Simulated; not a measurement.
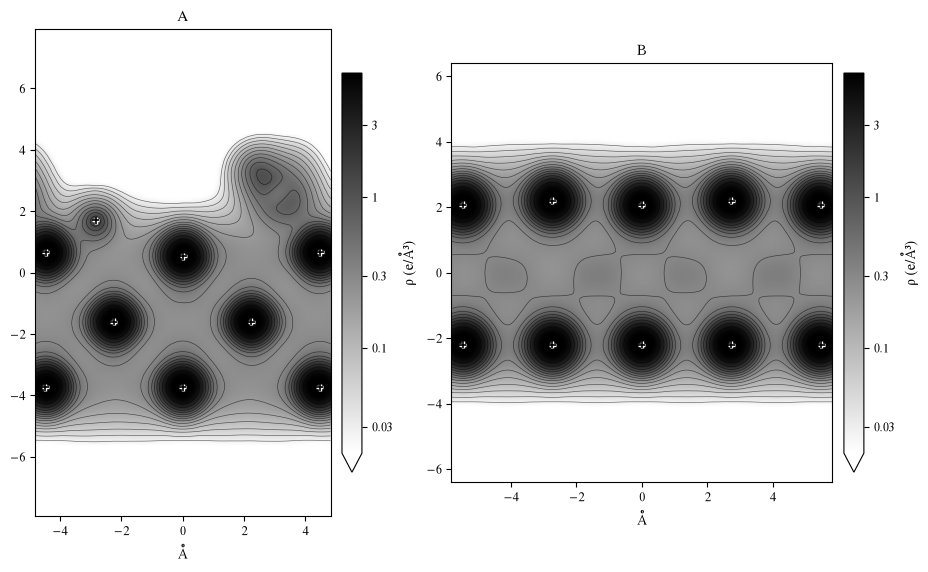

The valence pseudo-density of 2 systems, each on a plane through atoms (crosses mark nuclei in the plane).

Theory: DFT PBE, scalar-relativistic, plane waves, PAW.

System 1: Mo12PH3 (slab), the (110) plane of the calculation cell, a cut from vacuum to vacuum. Computed without spin polarisation.

System 2: Mo (slab), the (100) plane of the calculation cell, a cut from vacuum to vacuum. Not relaxed (largest force component 0.8 eV/Å); computed without spin polarisation.

Which map belongs to which system?

Panel A is system 1, Mo12PH3: the plane holds Mo and H. Mo–H (1.93 Å): ρ at the midpoint is about 0.71 e/Å³. Panel B is system 2, Mo: the plane holds Mo. Mo–Mo (2.74 Å): the density is about 0.38 e/Å³ at the midpoint.

Time and hardware: of two timed runs behind this (PBE single point; inputs of 12 to 16 atoms), the shorter needed 19 s of wall time and the longer 23 s, on 4 threads of Arm Neoverse V1. The hosts were shared, so the times are rough. The program was a development build.
